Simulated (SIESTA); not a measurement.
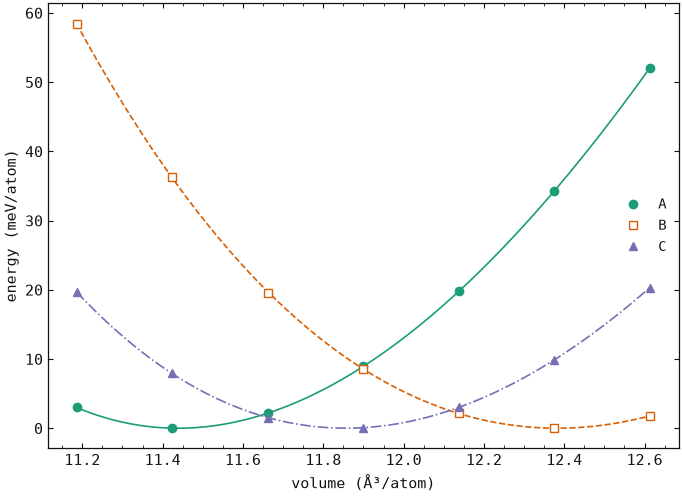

The picture above shows the energy against volume, with one curve for each functional, for ZnO (space group P6_3mc). The labels are replaced by letters. In alphabetical order the cases are: LDA; PBE; PBEsol.

How it was computed, with SIESTA 5.4.2: DFT in numerical atomic orbitals with pseudopotentials, no spin polarisation; energies at scaled volumes of the given cell, shape and fractions fixed, counted from the fit's minimum, third-order Birch-Murnaghan fit. All runs: no spin polarisation.

- k mesh: 9×9×5
- occupations: Fermi–Dirac
- smearing width: 0.05 eV
- potentials: PseudoDojo 0.4 standard, converted to PSML, two zetas on semicore shells

Which letter stands for which functional?

Answer. A: LDA; B: PBE; C: PBEsol.

Limits of the calculation: mulliken charges mean little with such far-reaching orbitals; short basis over semicore shells; valence orbitals made in semicore potential; the atomic fractions, and in a volume scan the shape, are frozen while scaling, which makes layered, chain and framework solids too stiff.

Time and hardware: 24 timed runs behind this (inputs of 4 atoms) took 30 s to 4.5 min of wall time each (median 34 s), on one thread of Arm Neoverse V1 or Arm Neoverse V2. Among them: PBEsol single point (7 runs), 30 to 33 s each; PBE equation of state, 4.5 min. Each time covers all that its run computed. The hosts were shared with other jobs.
